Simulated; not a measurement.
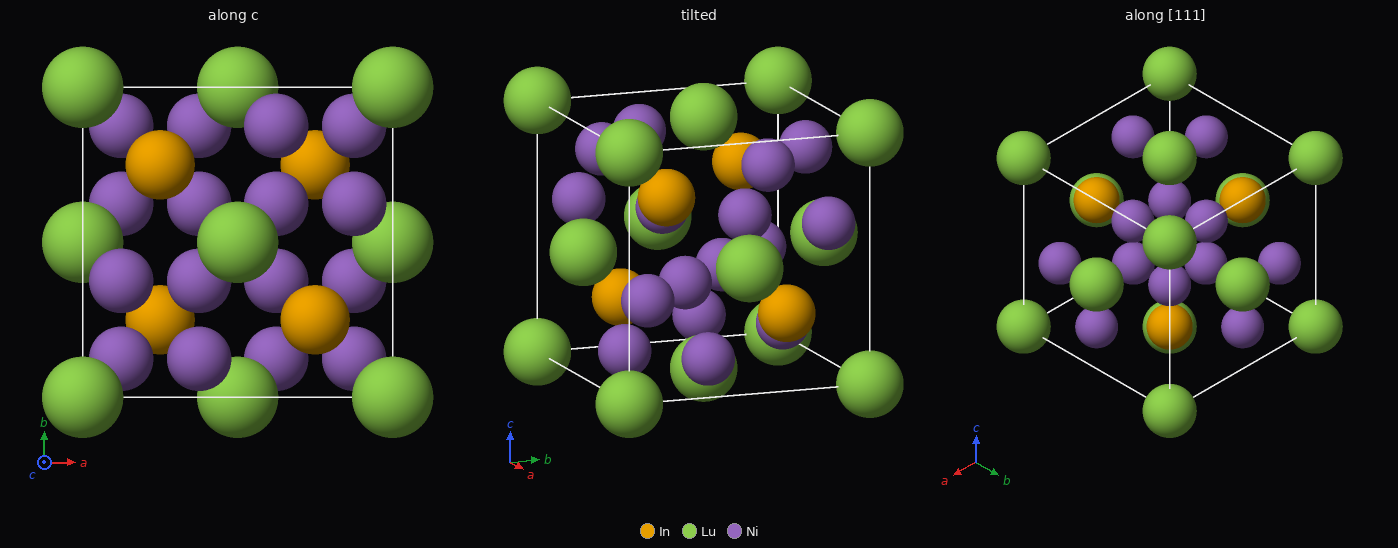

Shown here is a spheres-only view of the crystal, taken along the c axis, slightly off an axis and along [111]. The edges of the conventional unit cell are marked.

Cell parameters: a = 6.940 Å, b = 6.940 Å, c = 6.940 Å, α = 90.00°, β = 90.00°, γ = 90.00°.

Count the atoms and give the formula.

Answer. LuInNi₄. The cell holds 4 Lu, 4 In, 16 Ni, counting shared atoms by their share.

Identify the Bravais lattice.

Answer. Face-centred cubic.

The structure comes from a structure listed in the Materials Project. Earlier steps of the study, as a rule a relaxation of our own, may have changed the cell and positions, so they can lie some per cent off the listed ones. A calculation with the program used it as input.

At this level of theory the run's own cell isn't at rest (compressed, at 4 GPa), so its distances can differ from those at equilibrium, the more so the softer the solid.

Cost: the PBE single point behind this (6 atoms in its input) took 4.6 s (wall time) on 8 threads of AMD EPYC 7R43 (Zen 3), with a peak memory of 0.64 GiB. The host was shared, so the time is rough. The program was a development build.
